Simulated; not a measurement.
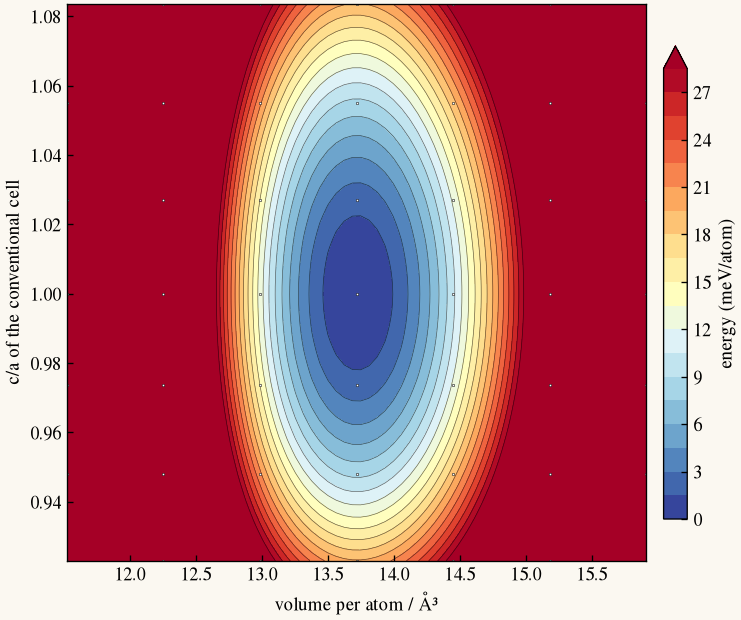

CdF2 (Fm-3m, No. 225; 3 atoms in the cell). The energy is mapped over volume and the cell's shape. Coordinates scanned: (1) volume per atom; (2) c/a of the conventional cell. Nothing is relaxed (symmetry fixes all fractional coordinates). Grid: 7 × 7 points. Points are written as (first, second). All energies are given in meV/atom relative to the lowest grid point. Method: DFT PBE, scalar-relativistic, plane waves, PAW. Settings: cutoff 520 eV, k-mesh 8×8×8, gaussian smearing 0.05 eV, no spin polarisation.

In the figure: filled contours, dots at the grid points, one colour for all values above the top of the scale. Between grid points the surface is interpolated.

**Where is the minimum, and how stiff is the well along each coordinate?**

The interpolated minimum is at volume per atom ≈ 13.72 Å³, c/a of the conventional cell ≈ 1.000. The curvatures there are about 0.13 eV/(Å³)² and 18 eV, with a cross term of about 0 eV/Å³ (per cell of 3 atoms). Round the minimum the two coordinates are nearly uncoupled.

Timing: the run behind this (3 atoms in its input) took 4.5 min of wall time on one thread of Arm Neoverse N1. Launch command: `dft run input.yaml --threads 1 --pin off --max-ram 2048MiB --backend cpu --events-out ev --progress --plain --runs-dir out`. The host was shared, and the program was a development build.
